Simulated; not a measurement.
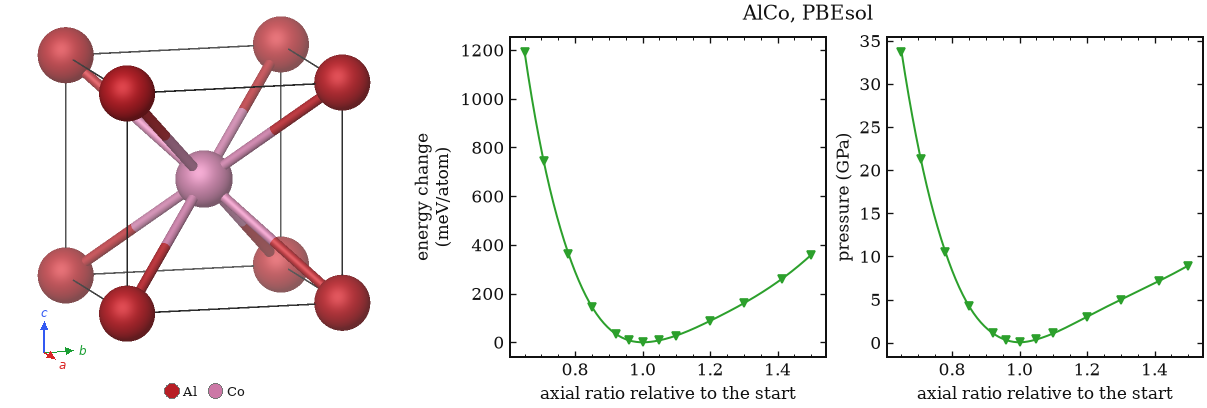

How it was computed, with an electronic-structure code: deformation of a crystal at fixed volume, lengths along the axis scaled against those across it, fractional coordinates fixed, by plane-wave density functional theory with PAW datasets, free energies less that of the undisturbed cell, pressure positive in compression; scalar-relativistic. Level: PBEsol, no spin polarisation.

wave cutoff 420 eV; k mesh 24×24×24; occupations Gaussian; smearing width 0.15 eV; k shift (0, 0, 0) (mesh steps); start relaxed; path tetragonal; axis direction (0, 0, 1) (Cartesian unit vector).

Structure:
```xyz
2
Lattice="2.8226 0.0000 0.0000 0.0000 2.8226 0.0000 0.0000 0.0000 2.8226" Properties=species:S:1:pos:R:3 pbc="T T T"
Al    0.0000    0.0000    0.0000
Co    1.4113    1.4113    1.4113
```

Energy change and pressure against relative axial ratio for AlCo, space group Pm-3m (No. 221). The cell is drawn beside the plot.

The energy change is 1194 meV/atom at relative axial ratio 0.650 and 360 meV/atom at 1.500; the lowest computed point is at relative axial ratio 1.000 (0 meV/atom). The pressure goes from 33.8 GPa at relative axial ratio 0.650 to 8.9 GPa at 1.500, not monotonically, with a low of 0.0 GPa at 1.000.

Keep in mind: no spin polarisation, a magnetic state may lie lower.

Cost: 13 of the runs behind this (PBEsol single point; inputs of 2 atoms) needed 3.5 to 12 s of wall time each (median 9.4 s), on one thread of Intel Xeon 6975P-C (Granite Rapids). Launch command: `dft run input.yaml --threads 1 --pin off --max-ram 2560MiB --backend cpu --events-out ev --progress --plain --runs-dir out`. The hosts were shared with other jobs. The program was a development build.
